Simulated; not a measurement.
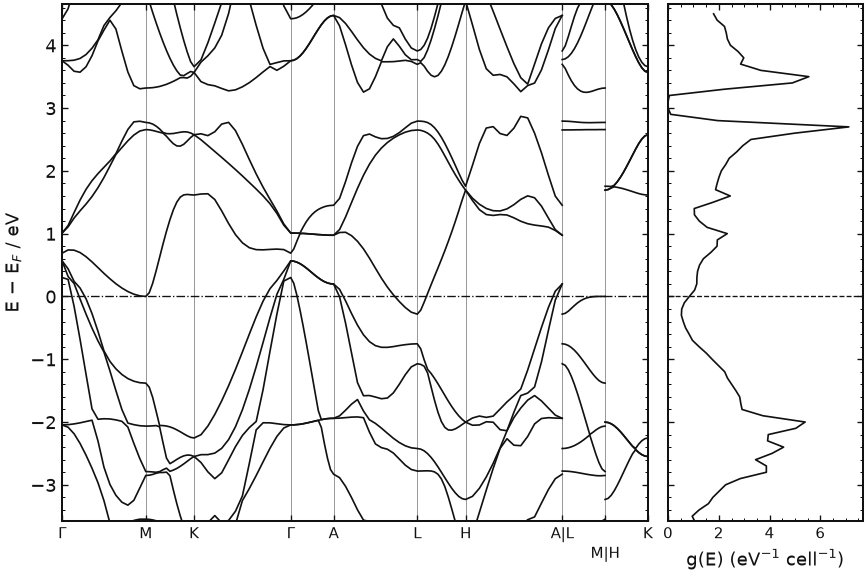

Band structure and density of states. Energies are counted from the Fermi level.

Which system does the plot belong to?
A. HfTe2, space group P-3m1 (No. 164), 3 atoms in the cell; PBE+D3(BJ)
B. TlBiTe2, space group R-3m (No. 166), 4 atoms in the cell; PBEsol
C. ZrO2, space group Fm-3m (No. 225), 3 atoms in the cell; r2SCAN

A. A metal: 4 bands cross the Fermi level along this path. At H the nearest levels lie 2.00 eV below and 1.69 eV above the Fermi level. A hexagonal (primitive) lattice: the path Γ–M–K–Γ–A–L–H–A|L–M|H–K runs through the special points of its Brillouin zone.

DFT PBE+D3(BJ), scalar-relativistic, plane waves, PAW, no spin polarisation, 12×12×6 k mesh.

Spin-orbit coupling is left out, which matters for Hf.

Timing: 3 timed runs behind this (inputs of 3 to 4 atoms) took 20 s to 3.6 min of wall time each, on one thread of Arm Neoverse V1 or Arm Neoverse V2. The hosts were shared, and the program was a development build.
